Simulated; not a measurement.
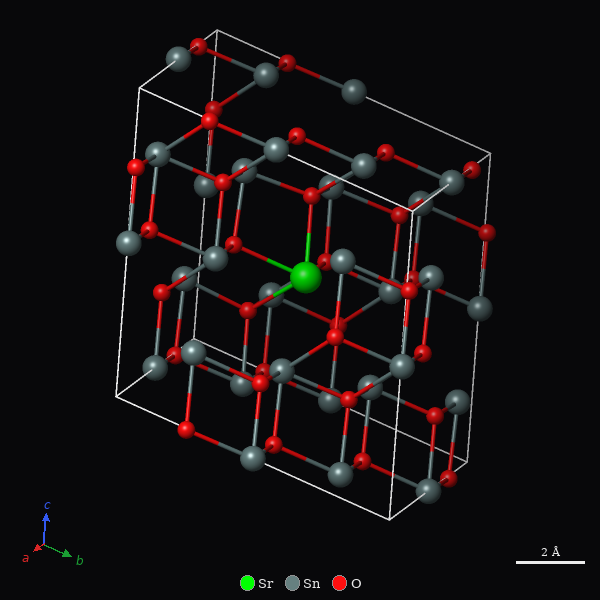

The crystal in a ball-and-stick representation, seen slightly off an axis. Thin lines show the supercell, with boundary atoms drawn in all their periodic places. The host is SnO, in a cell of 32 sites, and the cell carries a charge of -1.

Q: What kind of defect was put in?

A: Strontium on a tin site (a substitutional impurity). It is bonded to four O at about 2.4 Å.

Method used: unnamed code, DFT PBE, scalar-relativistic, plane waves, PAW. It ran with 420 eV cutoff, k-point mesh 3×3×3, Gaussian smearing of 0.02 eV, collinear spins.

Q: Does a spin moment come with the defect?

A: No net moment in this solution.

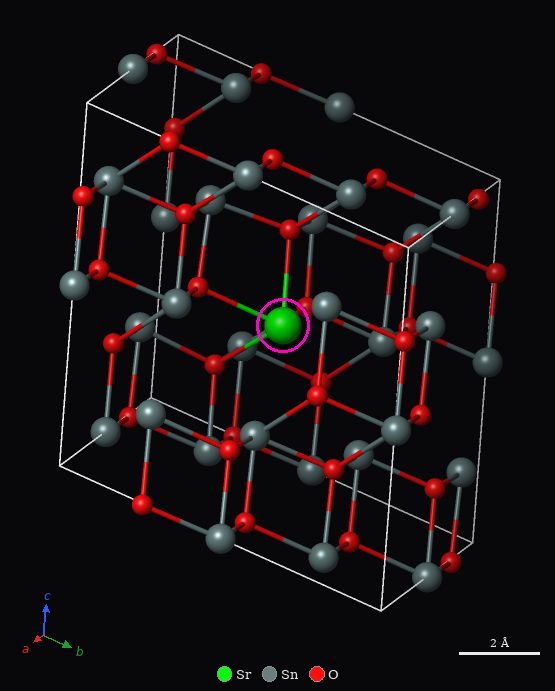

The same cell with a ring at the defect's site.

The atoms were relaxed in the host's cell with DFT PBE, scalar-relativistic, plane waves, PAW.

The PBE relaxation behind this (32 atoms in its input) took 2.6 min on 4 threads of Intel Xeon Platinum 8488C (Sapphire Rapids), with a peak memory of 2.9 GiB. The machine was shared, so the time is rough. The program was a development build.
